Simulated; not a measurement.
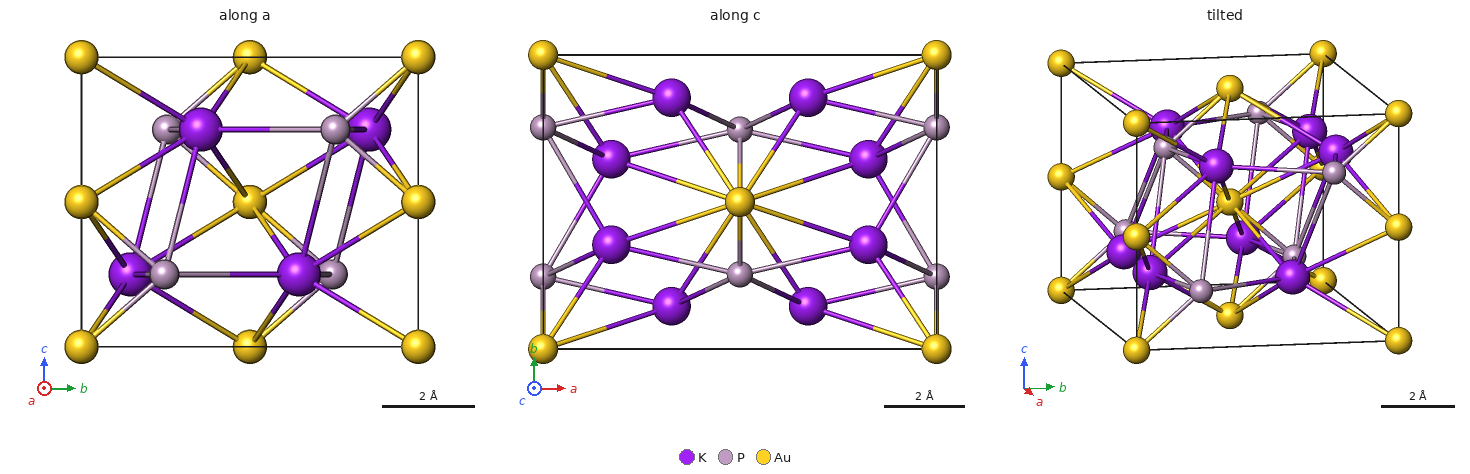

View along the a axis, along the c axis and slightly off an axis, drawn as a ball-and-stick model. The conventional unit cell is outlined; an atom on or near a face, edge or corner is repeated at each equivalent position.

In words:

It has the composition K2PAu. The atoms follow space group Cmcm (No. 63); the Bravais lattice is base-centred orthorhombic. One cell contains 8 K, 4 P, 4 Au, 16 atoms in all.

The structure comes from a structure as deposited in the Crystallography Open Database. It is drawn as it came out of a relaxation with DFT PBE, scalar-relativistic, plane waves, PAW.

Time and hardware: the PBE cell relaxation behind this (8 atoms in its input) took 82 s on 2 threads (processor not recorded). The program was a development build.
